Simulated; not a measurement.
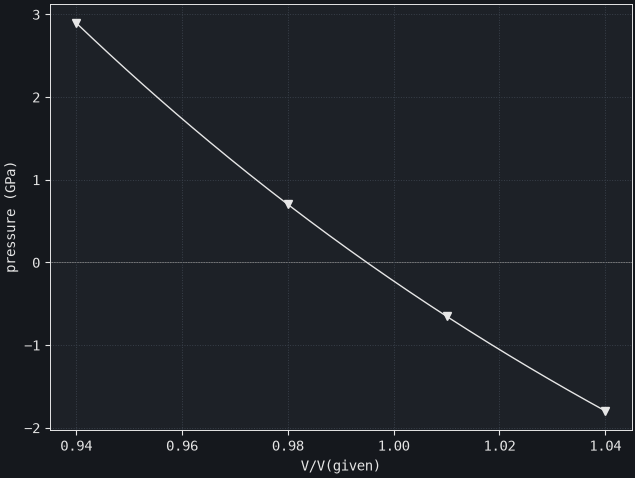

Caption: Pressure against V/V(given) for TePb, space group Fm-3m (No. 225).

V(given) is 33.60 Å³/atom.

The pressure falls from 2.897 GPa at V/V(given) 0.94 to −1.796 GPa at 1.04, and changes sign near 1.00.

Computed with an electronic-structure code: periodic Kohn-Sham DFT of a crystal at fixed atoms, scaled to the stated factor times the given cell; pressure positive in compression. Level: PBEsol, no spin-orbit coupling.

method all-electron PAW; relativity scalar; k mesh 10×10×10; occupations Fermi–Dirac; smearing width 0.03 eV; nucleus Gaussian.

Cell as given: a = 4.564 Å, b = 4.564 Å, c = 4.564 Å, α = 60.00°, β = 60.00°, γ = 60.00°; 2 atoms.

Limits of the calculation: no spin-orbit coupling on heavy atoms.

One of the inputs:
```
crystal:
  lattice:
    - [0.0, 3.237721009, 3.237721009]
    - [3.237721009, 0.0, 3.237721009]
    - [3.237721009, 3.237721009, 0.0]
  atoms:
    - { symbol: Te, position: [0.5, 0.5, 0.5] }
    - { symbol: Pb, position: [0.0, 0.0, 0.0] }
kpoints:
  mp_grid: { grid: [10, 10, 10] }
scf:
  occupations: { method: fermi_dirac, width: 0.03 }
hamiltonian:
  xc: pbesol
  pseudopotentials: { kind: all_electron, datasets: crystal }
output:
  forces: true
  stress: true
  eigenvalues: true
  efg: { contact_densities: true }
```

Run as:
```bash
dft run input.yaml --threads 1 --pin off --max-ram 3072MiB --backend cpu --events-out ev --progress --plain --runs-dir out
```

Time and hardware: 4 timed runs behind this (inputs of 2 atoms) took 7.1 to 7.3 s of wall time each, on one thread of Arm Neoverse V1. The hosts were shared, and the program was a development build.
